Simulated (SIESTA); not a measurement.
## SiO₂: 7 runs along one coordinate

System: SiO₂ (P4₂/mnm, 6 atoms in the cell).
Method: Kohn-Sham DFT of a periodic cell, PBE, PseudoDojo 0.4 standard, converted to PSML, no spin polarisation (SIESTA 5.4.2).

The 7 runs differ only in the geometry, by an even scaling of the cell at fixed fractional positions. The structure derives from a Materials Project entry.

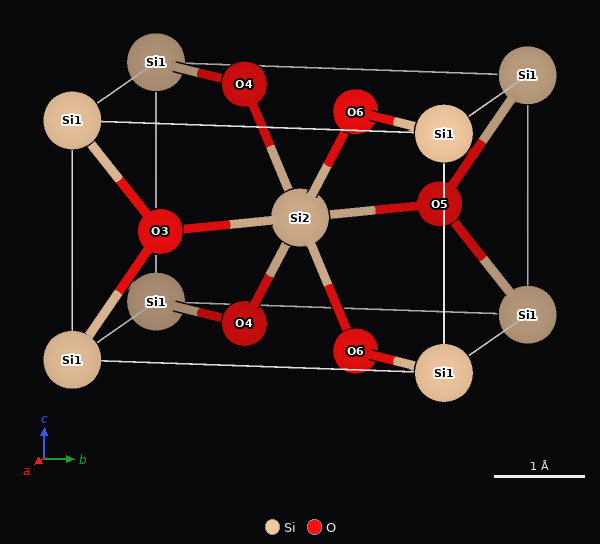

Figure 1. The structure of run 4 (ball-and-stick view of the cell of the calculation, seen slightly off an axis; atoms are numbered from 1 in the order of the input). An atom can appear more than once, as a periodic image.

## Input of run 4
```
SystemName                      SiO2
SystemLabel                     SiO2
NumberOfSpecies                 2
NumberOfAtoms                   6
%block ChemicalSpeciesLabel
  1  14 Si
  2   8 O
%endblock ChemicalSpeciesLabel

LatticeConstant                 1.0 Ang
%block LatticeVectors
     4.2331690000     0.0000000000     0.0000000000
     0.0000000000     4.2331690000     0.0000000000
     0.0000000000     0.0000000000     2.6934950000
%endblock LatticeVectors
AtomicCoordinatesFormat         Fractional
%block AtomicCoordinatesAndAtomicSpecies
     0.0000000000     0.0000000000     0.0000000000  1  Si
     0.5000000000     0.5000000000     0.5000000000  1  Si
     0.8068390000     0.1931610000     0.5000000000  2  O
     0.3068390000     0.3068390000     0.0000000000  2  O
     0.1931610000     0.8068390000     0.5000000000  2  O
     0.6931610000     0.6931610000     0.0000000000  2  O
%endblock AtomicCoordinatesAndAtomicSpecies

%block kgrid.MonkhorstPack
    6   0   0  0.0
    0   6   0  0.0
    0   0  10  0.0
%endblock kgrid.MonkhorstPack
XC.Functional                   GGA
XC.Authors                      PBE
PAO.BasisSize                   DZP
PAO.EnergyShift                 0.003 Ry
Mesh.Cutoff                     800 Ry
OccupationFunction              FD
ElectronicTemperature           0.05 eV
MaxSCFIterations                120
SCF.MustConverge                false
SCF.Mixer.Method                Pulay
SCF.Mixer.Weight                0.25
SCF.Mixer.History               8
SCF.DM.Tolerance                5.0e-05
SCF.H.Tolerance                 1.0e-03 eV
WriteForces                     true
Charge.Mulliken                 end
Charge.Hirshfeld                end
Charge.Voronoi                  end
SaveRho                         true
SaveElectrostaticPotential      true
```

Command:
```bash
siesta SiO2.fdf > SiO2.out 2>&1
```

Run 6 has the same physical settings and fractional positions; its lattice vectors (Å) are:
```
   4.288875    0.000000    0.000000
   0.000000    4.288875    0.000000
   0.000000    0.000000    2.728940
```

## Results, with one run withheld

```csv
run,volume per atom (Å³),"free energy per atom, from the lowest run given (meV)",pressure (GPa),gap on the mesh (eV)
1,7.562,37.31,23.40,6.06
2,7.723,17.74,15.69,5.67
3,7.884,5.56,8.71,5.30
4,8.044,0.00,2.45,4.94
5,8.205,0.51,−3.36,4.60
6,8.366,?,?,?
7,8.527,17.56,−13.11,3.96
```

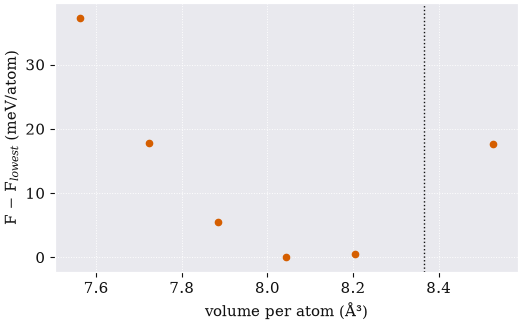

Figure 2. Free energy per atom of the runs given; the dotted line marks run 6.

Estimate the energy of run 6 from the others.

A cubic polynomial in V^(−2/3) (the Birch–Murnaghan form), fitted to the 6 runs given, misses them by at most 0.02 meV per atom. With x = V^(−2/3) − 0.25041 Å⁻², it reads F = 1.4623 + 1452.4 x + 2.7037e+05 x² − 1.2757e+05 x³ (meV per atom). At run 6 it gives 6.52 meV per atom, and the run itself gives 6.59. The slope of the fit gives a pressure −dF/dV of −8.56 GPa there, and the run prints −8.62 GPa. The two needn't agree exactly: the fit is approximate, and the printed stress carries an error of its own. The fit has its minimum at 8.110 Å³ per atom, where V d²F/dV² gives 292 GPa. Cell shape and fractional positions are held, so this is the stiffness under even scaling; the relaxed bulk modulus wasn't computed. The gap on the mesh goes, without turning, from 6.06 eV in run 1 to 3.96 eV in run 7; run 6 has 4.27 eV. These are gaps of this functional on this mesh, which can miss the band edges; they aren't the measured gap.

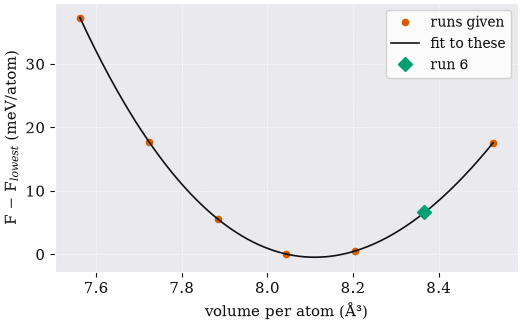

Figure 3. The fit and the withheld run.

## Some lines of the output (run 6)
```
[...]
outcell: Cell volume (Ang**3)        :     50.1973
stepf: Fermi-Dirac step function
siesta: Etot    =     -2030.682355
siesta: FreeEng =     -2030.682355
        iscf     Eharris(eV)        E_KS(eV)     FreeEng(eV)     dDmax    Ef(eV) dHmax(eV)
siesta: E_KS(eV) =            -2035.5203
siesta: E_KS - E_eggbox =     -2035.5203
siesta: Etot    =     -2035.520279
siesta: FreeEng =     -2035.520279
siesta:         Fermi =      -5.939629
siesta: Cell volume =         50.197343 Ang**3
    Orbital volume contribution        =           3.414056 eV
```

Notes: Points of doubt noted for this run: mulliken charges mean little with such far-reaching orbitals. With a small basis of atomic orbitals these values can differ much from converged plane-wave results.

Run times: 7 timed runs behind this (PBE single point; inputs of 6 atoms) took 1.9 to 2.3 min of wall time each (median 2.1 min), on one thread of Arm Neoverse V2. The hosts were shared with other jobs, which can slow a run.
